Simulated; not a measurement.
# Si₃₁P (cell with a defect): what the fields show

Input

```
crystal:
  lattice:
    - [-5.4338341616, -5.4338341616, 5.4338341616]
    - [5.4338341616, 5.4338341616, 5.4338341616]
    - [-5.4338341616, 5.4338341616, -5.4338341616]
  atoms:
    - { symbol: P, position: [0.0, 0.25, 0.0], spin: 0.2 }
    - { symbol: Si, position: [0.25, 0.25, 0.75] }
    - { symbol: Si, position: [0.0, 0.5, 0.75] }
    - { symbol: Si, position: [0.5, 0.25, 0.5] }
    - { symbol: Si, position: [0.25, 0.5, 0.5] }
    - { symbol: Si, position: [0.0, 0.75, 0.5] }
    - { symbol: Si, position: [0.75, 0.25, 0.25] }
    - { symbol: Si, position: [0.5, 0.5, 0.25] }
    - { symbol: Si, position: [0.25, 0.75, 0.25] }
    - { symbol: Si, position: [0.0, 0.0, 0.25] }
    - { symbol: Si, position: [0.75, 0.5, 0.0] }
    - { symbol: Si, position: [0.5, 0.75, 0.0] }
    - { symbol: Si, position: [0.25, 0.0, 0.0] }
    - { symbol: Si, position: [0.75, 0.75, 0.75] }
    - { symbol: Si, position: [0.5, 0.0, 0.75] }
    - { symbol: Si, position: [0.75, 0.0, 0.5] }
    - { symbol: Si, position: [0.0, 0.0, 0.0], spin: 0.2 }
    - { symbol: Si, position: [0.25, 0.0, 0.75] }
    - { symbol: Si, position: [0.0, 0.25, 0.75], spin: 0.2 }
    - { symbol: Si, position: [0.5, 0.0, 0.5] }
    - { symbol: Si, position: [0.25, 0.25, 0.5] }
    - { symbol: Si, position: [0.0, 0.5, 0.5] }
    - { symbol: Si, position: [0.75, 0.0, 0.25] }
    - { symbol: Si, position: [0.5, 0.25, 0.25] }
    - { symbol: Si, position: [0.25, 0.5, 0.25], spin: 0.2 }
    - { symbol: Si, position: [0.0, 0.75, 0.25] }
    - { symbol: Si, position: [0.75, 0.25, 0.0], spin: 0.2 }
    - { symbol: Si, position: [0.5, 0.5, 0.0] }
    - { symbol: Si, position: [0.25, 0.75, 0.0] }
    - { symbol: Si, position: [0.75, 0.5, 0.75] }
    - { symbol: Si, position: [0.5, 0.75, 0.75] }
    - { symbol: Si, position: [0.75, 0.75, 0.5] }
  host:
    lattice:
      - [0.0, 2.7169170808, 2.7169170808]
      - [2.7169170808, 0.0, 2.7169170808]
      - [2.7169170808, 2.7169170808, 0.0]
    atoms:
      - { symbol: Si, position: [0.25, 0.25, 0.25] }
      - { symbol: Si, position: [0.0, 0.0, 0.0] }
basis:
  ecutwfc: 420
  xc_grid: 2
kpoints:
  mp_grid: { grid: [2, 2, 2], shift: [0.5, 0.5, 0.5] }
hamiltonian:
  xc: pbesol
scf:
  occupations: { method: gaussian, width: 0.02 }
  lower_state_search: "off"
output:
  forces: true
  stress: false
  eigenvalues: true
  populations: true
  charged_corrections:
    defect_position: [0.0, 0.25, 0.0]
    epsilon: [[13.2946, 0.0, 0.0], [0.0, 13.2946, 0.0], [0.0, 0.0, 13.2946]]
  write_density: true
  write_potential: true
  elf: true
  volumetric_format: npy
magnetization:
  spin_polarized: true
relax:
  adjacent_minimum: "off"
  f_tol: 0.03
  max_steps: 40
```

Run with:

```sh
dft run input.yaml --threads 8 --pin off --max-ram 16384MiB --backend cpu --events-out ev --progress --plain --runs-dir out
```

The fields are those of the run's last geometry, not of the input's.

Spin-polarised.

Method: DFT PBEsol, scalar-relativistic, plane waves, PAW.

Core electrons are frozen (PAW), and the valence fields are smoothed inside the atomic spheres.

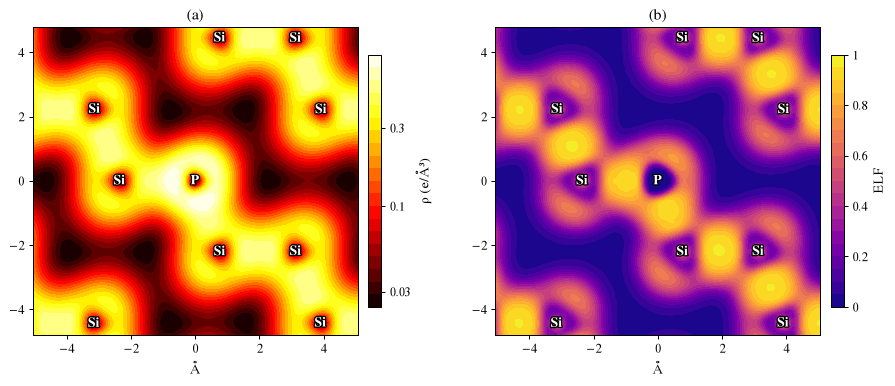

Figure 1. (a) valence pseudo-density; (b) electron localisation function on the (001) plane of the calculation cell.

> Read the bonding off the picture.

The section cuts through P and Si sites. Si–P (2.34 Å): the density is about 0.59 e/Å³ at the midpoint; the ELF peaks at about 0.95 between the atoms. Si–Si (2.36 Å): ρ at the midpoint is about 0.56 e/Å³; the ELF peaks at about 0.95 between the atoms. Between the atoms the lowest density in this plane is 0.02 e/Å³.

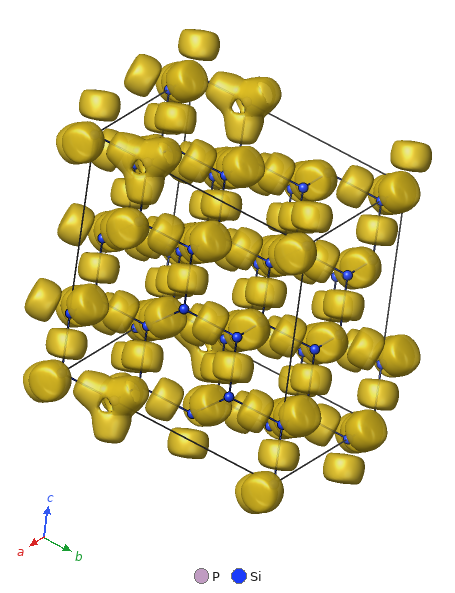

Figure 2. Isosurface of the ELF at 0.7 (yellow), seen slightly off an axis. Only the valence region is drawn (cores and ρ < 0.01 e/Å³ removed). Sticks mark near contacts.

> Describe the localisation domains.

The surface consists of 60 regions between bonded Si–Si atoms and one region on P in which the atom's valence shell and bonds are merged, counted in one cell of 32 atoms. Regions shared between cells count once. Along the contacts the grid gives the following. Si–Si (2.35 Å): the ELF peaks at about 0.95 between the atoms.

> Does the calculation make it a metal, or give it a gap?

It has no gap at the Fermi level in this calculation.

Timing: the PBEsol relaxation behind this (32 atoms in its input) needed 22 s of wall time on 8 threads of AMD EPYC 7B13 (Zen 3), with a peak memory of 1.6 GiB. The machine was shared, and the program was a development build.
